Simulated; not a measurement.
# W: 6 runs along one coordinate

System: W (1 atom in the cell).
Method: DFT PBE, scalar-relativistic, plane waves, PAW, PAW set soft_1, no spin polarisation.

The 6 runs differ only in the geometry, by a strain of the cell at fixed fractional positions. Against run 3, the strain is εxy = η, εxz = η and εyz = η. The structure derives from an entry of the Crystallography Open Database.

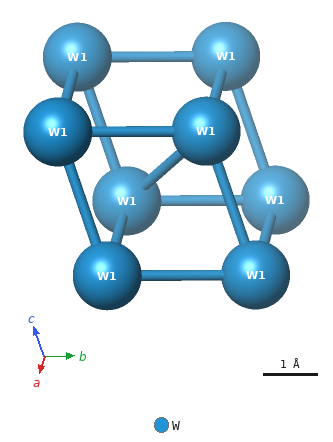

Figure 1. The structure of run 3 (ball-and-stick view of the cell of the calculation, seen at an oblique angle; atoms are numbered from 1 in the order of the input).

## Input of run 3
```yaml
crystal:
  lattice:
    - [-1.6396050724, 1.6396050724, 1.6396050724]
    - [1.6396050724, -1.6396050724, 1.6396050724]
    - [1.6396050724, 1.6396050724, -1.6396050724]
  atoms:
    - { symbol: W, position: [0.0, 0.0, 0.0] }
basis:
  ecutwfc: 420
kpoints:
  mp_grid: { grid: [20, 20, 20] }
hamiltonian:
  xc: pbe
  pseudopotentials: { kind: paw, paw: { folder: soft_1 } }
scf:
  occupations: { method: gaussian, width: 0.15 }
output:
  forces: true
  stress: true
  eigenvalues: true
```

Command:
```bash
dft run input.yaml --threads 1 --pin off --max-ram 2048MiB --backend cpu --events-out ev --progress --plain --runs-dir out
```

Lattice vectors (Å) and fractional positions of run 3:
```
  -1.639605    1.639605    1.639605
   1.639605   -1.639605    1.639605
   1.639605    1.639605   -1.639605
W   0.000000  0.000000  0.000000
```

Run 4 differs from it as follows:
```diff
-    - [-1.6396050724, 1.6396050724, 1.6396050724]
-    - [1.6396050724, -1.6396050724, 1.6396050724]
-    - [1.6396050724, 1.6396050724, -1.6396050724]
+    - [-1.6025149771, 1.6396050724, 1.6396050724]
+    - [1.6396050724, -1.6025149771, 1.6396050724]
+    - [1.6396050724, 1.6396050724, -1.6025149771]
```

## Results, with one run withheld

| run | strain parameter η (%) | free energy per atom, from the lowest run given (meV) | pressure (GPa) |
| --- | --- | --- | --- |
| 1 | −3.3981 | 91.30 | −19.07 |
| 2 | −2.2670 | 37.11 | −20.91 |
| 3 | 0.0000 | 0.00 | −22.33 |
| 4 | 1.1311 | ? | ? |
| 5 | 2.2670 | 28.18 | −21.08 |
| 6 | 3.3981 | 59.53 | −19.71 |

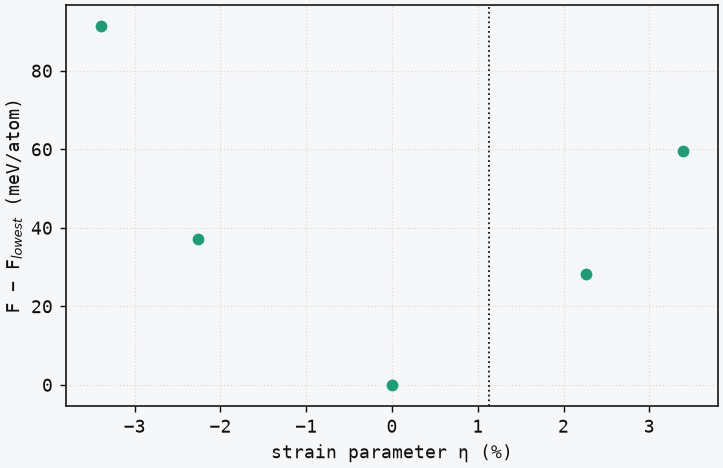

Figure 2. Free energy per atom of the runs given; the dotted line marks run 4.

What should run 4 give?

A cubic polynomial in the coordinate, fitted to the 5 runs given, misses them by at most 0.56 meV per atom. With x = η − 0.0000, it reads F = −0.56297 + 0.20003 x + 6.5603 x² − 0.42216 x³ (meV per atom). At run 4 it gives 7.45 meV per atom, and the run itself gives 7.44. The fit has its minimum at η = −0.0152 %.

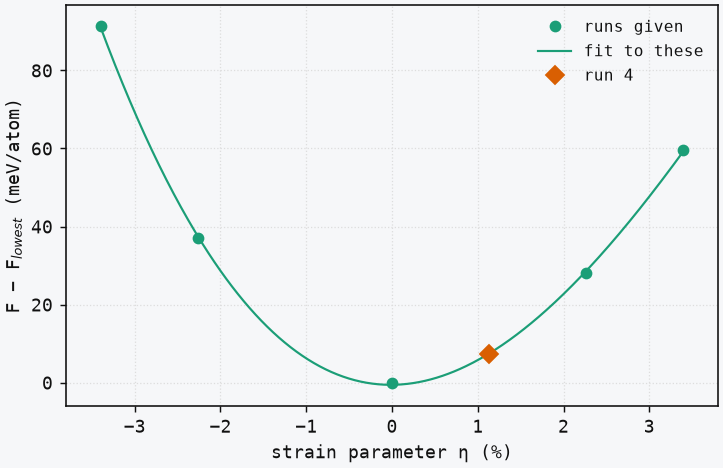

Figure 3. The fit and the withheld run.

## Output, shortened to warnings, some set-up lines, iterations and results (run 4)
```
Basis set: ecut = 420 eV, 345 PW (Γ), exchange–correlation on 40×40×40 points (8 copies of the dense FFT grid, shifted against one another)
Symmetry: 12 space group operations
k-points: 781 of 8000
Initial density: superposition of atomic densities (chi_scale 0.1, normalization cell)
[...]
SCF iter   1: F=—  HF=-10386.033912 eV  |F-HF|=—  |Δ(HF+E_count)|=         —  Δρ=6.30e-2  dr2=6.57e-1  ethr=3.10e-3  ⟨swp⟩=5.0  Hψ=45071  notcnv=0
SCF iter   2: F=—  HF=-10385.811204 eV  |F-HF|=—  |Δ(HF+E_count)|=   2.23e-1  Δρ=2.23e-2  dr2=3.75e-2  ethr=3.10e-3  ⟨swp⟩=2.8  Hψ=22007  notcnv=0  defer=28
SCF iter   3: F=—  HF=-10385.806691 eV  |F-HF|=—  |Δ(HF+E_count)|=   4.51e-3  Δρ=7.28e-3  dr2=3.03e-3  ethr=2.68e-4  ⟨swp⟩=1.1  Hψ=8719  notcnv=0  defer=28
SCF iter   4: F=—  HF=-10385.806674 eV  |F-HF|=—  |Δ(HF+E_count)|=   1.76e-5  Δρ=2.73e-4  dr2=2.93e-6  ethr=2.17e-5  ⟨swp⟩=1.0  Hψ=8563  notcnv=0  defer=28
SCF iter   5: F=—  HF=-10385.806674 eV  |F-HF|=—  |Δ(HF+E_count)|=   7.76e-7  Δρ=5.34e-5  dr2=1.78e-7  ethr=7.14e-10  ⟨swp⟩=6.8  Hψ=42673  notcnv=0
SCF iter   6: F=-10385.806674 eV  HF=-10385.806674 eV  |F-HF|=1.90e-9  |Δ(HF+E_count)|=   3.22e-9  Δρ=4.16e-6  dr2=2.59e-9  ethr=7.14e-10  ⟨swp⟩=4.0  Hψ=25244  notcnv=0
SCF 1 converged in 6 iterations: F = -10385.806674 eV  dr2 = 2.59e-9
SCF converged after 6 iterations
Free energy (F): -10385.806674 eV
Harris-Foulkes:  -10385.806674 eV  (|F-HF|=1.90e-9)
Internal energy: -10385.802454 eV  (E = F + TS)
E sigma→0 (E₀):  -10385.804564 eV
Entropy (-TS):   -0.004220 eV (-4.220 meV/atom)
Fermi energy:    19.877194 eV
--- Per-component energies (eV) ---
  E_band       = -119.285059
  E_kinetic    = 416.546153
  E_local      = -615.406019  (includes V_loc(G=0)·N_el)
  E_nonlocal   = -25.590230
  E_hartree    = 247.962917
  E_xc         = -265.897333
  E_vxc        = -228.970729  (∫ρ·V_xc dr)
  E_paw        = -8577.355382  (= ΣΔE_a)
  E_vpaw       = -161.791329  (= ΣTr[D̂ρ^β])
  E_aug_tail   = 0.000151  (compensation charges beyond the density's cutoff)
  E_ewald      = -1566.062710
  E_smearing   = -0.004220  (= −TS)
  E_closure    = -0.000000  (closes the sum)
  Σ components = -10385.806674   (vs F -10385.806674, Δ=0.00e0)
--- Forces (eV/Å), atoms counted from 1 ---
  atom   1  W      0.00000000    -0.00000000     0.00000000
  max |Σ_I F_I| component: 4.93e-32 eV/Å
--- Stress (GPa, compression-positive) ---
      -21.995764      -2.220119      -2.220119
       -2.220119     -21.995764      -2.220119
       -2.220119      -2.220119     -21.995764
  P = ⅓ Tr σ = -21.9958 GPa (-219.958 kbar)
```

Notes: Spin–orbit coupling is left out, which matters for W.

Run times: 6 timed runs behind this (PBE single point) took 2.1 to 6.8 s of wall time each (median 5.9 s), on one thread of Arm Neoverse V2. The hosts were shared, so the times are rough. The program was a development build.
